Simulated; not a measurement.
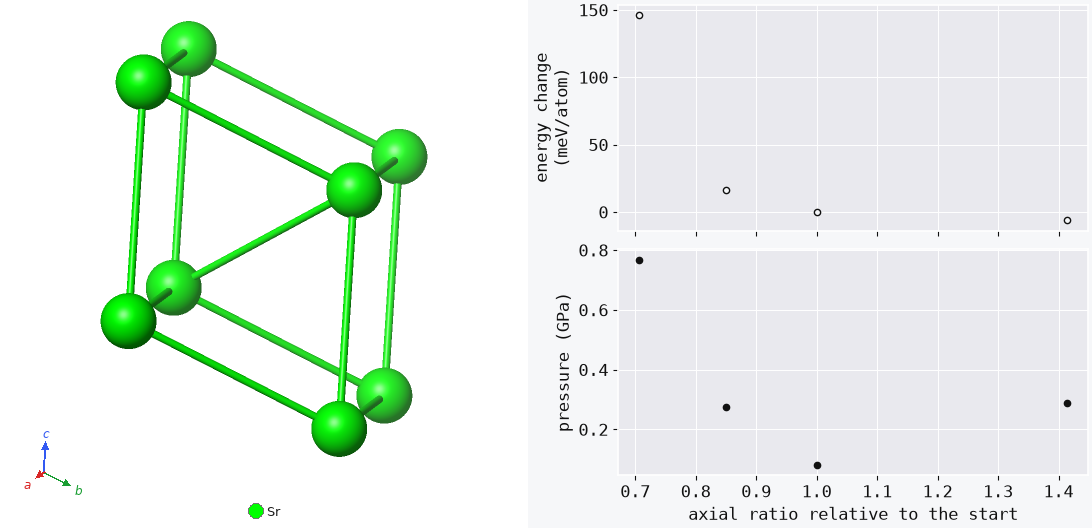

The figure shows the energy change and pressure against relative axial ratio for Sr, space group Im-3m (No. 229). The cell is drawn beside the plot.

Structure:
```xyz
1
Lattice="-2.3752 2.3752 2.3752 2.3752 -2.3752 2.3752 2.3752 2.3752 -2.3752" Properties=species:S:1:pos:R:3 pbc="T T T"
Sr    0.0000    0.0000    0.0000
```

Method: deformation of a crystal at fixed volume, lengths along the axis scaled against those across it, fractional coordinates fixed, by plane-wave density functional theory with PAW datasets, free energies less that of the undisturbed cell, pressure positive in compression; scalar-relativistic. Level: PBE, no spin polarisation.

- wave cutoff: 420 eV
- k mesh: 20×20×20
- occupations: Gaussian
- smearing width: 0.15 eV
- k shift: (0, 0, 0) (mesh steps)
- start: relaxed
- path: tetragonal
- axis direction: (0, 0, 1) (Cartesian unit vector)

The point at relative axial ratio 1.200 is left out of the plot. What does the calculation give there?

```csv
axial ratio relative to the start,energy change (meV/atom),pressure (GPa)
1.200,0,0.224
```

Timing: 5 of the runs behind this (PBE single point) needed 7.3 to 20 s of wall time each (median 18 s), on one thread (processor not recorded). The program was a development build.
